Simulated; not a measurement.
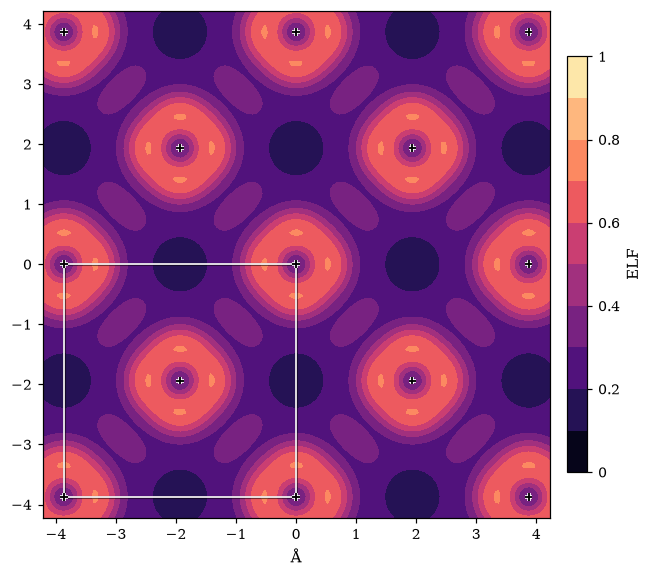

The electron localisation function on a plane through atoms (crosses mark nuclei in the plane).

The calculation used an electronic-structure code, DFT PBE, scalar-relativistic, plane waves, PAW.

Candidates:
A. Al3GaN4, a = 5.04 Å, b = 3.13 Å, c = 5.41 Å, α = 90.00°, β = 90.04°, γ = 90.00°. Space group Pm; a cell that goes back to a database of computed crystals (as listed there, or changed since), not necessarily the ambient phase; computed pressure about 5 GPa in this cell.
B. AlNi, a = 2.89 Å, b = 2.89 Å, c = 2.89 Å, α = 90.00°, β = 90.00°, γ = 90.00°. Space group Pm-3m; a cell that goes back to a database of computed crystals (as listed there, or changed since), not necessarily the ambient phase; computed without spin polarisation.
C. Ir, a = 3.87 Å, b = 3.87 Å, c = 3.87 Å, α = 90.00°, β = 90.00°, γ = 90.00°. Space group Fm-3m; computed without spin polarisation.

Q: Which candidate gave the map?

A: Candidate C: Ir on the (010) plane of the conventional cell, which holds Ir. Ir–Ir (2.74 Å): the ELF is about 0.35 at the midpoint.

Wall time of the runs: PBE cell relaxation (2 runs), 12 to 22 s each; PBE single point (8 atoms), 97 s. They ran on 2 threads of Intel Xeon at 2.5 GHz (Skylake/Cascade Lake). Each time covers all that its run computed. The hosts were shared, so the times are rough. The program was a development build.
